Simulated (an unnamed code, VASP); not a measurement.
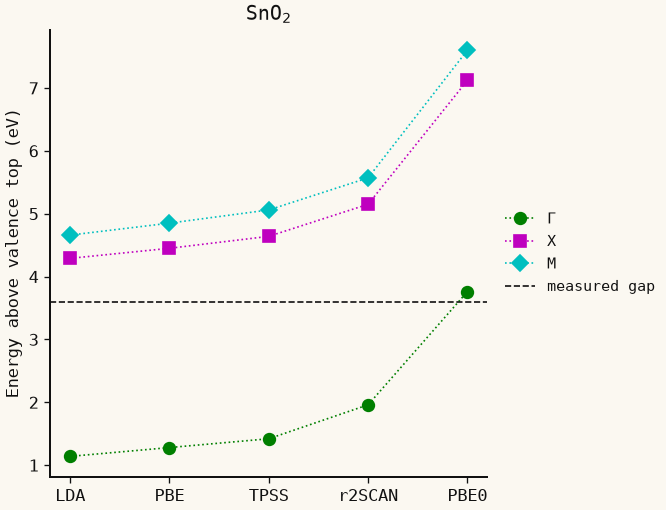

Lowest conduction level at each named k point, counted from the valence-band top at Γ, by several methods on one cell of rutile-type SnO2, space group P4_2/mnm, 6 atoms in the cell; a = 4.738 Å, c = 3.187 Å (tetragonal axes). All runs are without spin-orbit coupling and carry no moments. The cell is at 11 GPa in PBE. The dashed line is the measured gap, 3.60 eV (doi:10.3390/ma12142315).

| method | program | Γ (eV) | X (eV) | M (eV) |
| --- | --- | --- | --- | --- |
| LDA | unnamed-code LAPW | 1.14 | 4.29 | 4.66 |
| PBE | unnamed-code LAPW | 1.28 | 4.45 | 4.85 |
| TPSS | VASP | 1.42 | 4.64 | 5.06 |
| r2SCAN | unnamed-code LAPW | 1.96 | 5.15 | 5.57 |
| PBE0 | unnamed code | 3.76 | 7.12 | 7.60 |

Question: What does HSE06 give? It was run as: HSE06, unnamed-code PAW, 4×4×6 k mesh, 420 eV cutoff, Fermi-Dirac smearing of 0.05 eV (unnamed code).

Answer: HSE06 screens off the long-range part of PBE0's exact exchange, so it lies between PBE and PBE0, here 0.72 eV under PBE0 at Γ. HSE06 gives 3.04 eV at Γ, 6.35 eV at X and 6.83 eV at M, which is +1.76 eV from PBE at Γ.

Question: How far does each method lie from the measured gap?

Answer: The misses are −2.46 eV for LDA, −2.32 eV for PBE, −2.18 eV for TPSS, −1.64 eV for r2SCAN, −0.56 eV for HSE06 and +0.16 eV for PBE0. PBE0 is closest on these settings. The measured value also holds zero-point and thermal shifts and spin-orbit coupling, which these runs lack.

Question: How do the methods rank at Γ?

Answer: From low to high: LDA 1.14, PBE 1.28, TPSS 1.42, r2SCAN 1.96, HSE06 3.04, PBE0 3.76 eV.

Settings. LDA: all-electron LAPW, 6×6×8 k mesh, Fermi-Dirac smearing of 0.05 eV (unnamed code). PBE: all-electron LAPW, 6×6×8 k mesh, Fermi-Dirac smearing of 0.05 eV (unnamed code). TPSS: VASP PAW PBE potentials, release 64 (Sn_d, O), 6×6×8 k mesh, 520 eV cutoff, Fermi-Dirac smearing of 0.05 eV (VASP). r2SCAN: all-electron LAPW, 6×6×8 k mesh, Fermi-Dirac smearing of 0.05 eV (unnamed code). PBE0: unnamed-code PAW, 4×4×6 k mesh, 420 eV cutoff, Fermi-Dirac smearing of 0.05 eV (unnamed code).

These are six of the 24 methods that were run on this cell. Runs that lie over 0.07 eV from the median of the programs for their method weren't drawn. The runs come from different programs and meshes, which adds differences of its own. LDA, GGA and most meta-GGA functionals understate gaps. TPSS, HSE06 and PBE0: the PAW data sets were made with another functional. HSE06 and PBE0: the k mesh is thin for exact exchange.

Wall times: LDA band structure in the unnamed code, 13 s on 4 threads; r2SCAN band structure in the unnamed code, 15 s on 4 threads; PBE single point in the unnamed code, 27 s on 4 threads; PBE0 band structure in the unnamed code, 63 s on one NVIDIA H100 GPU, with 2 threads; HSE06 band structure in the unnamed code, 75 s on one NVIDIA H100 GPU, with 2 threads. They ran on 1 to 4 threads of various AMD EPYC and Intel Xeon processors, plus one NVIDIA H100 GPU for 2 of the runs. Each time covers all that its run computed. The hosts were shared, so the times are rough. The unnamed code was a development build.
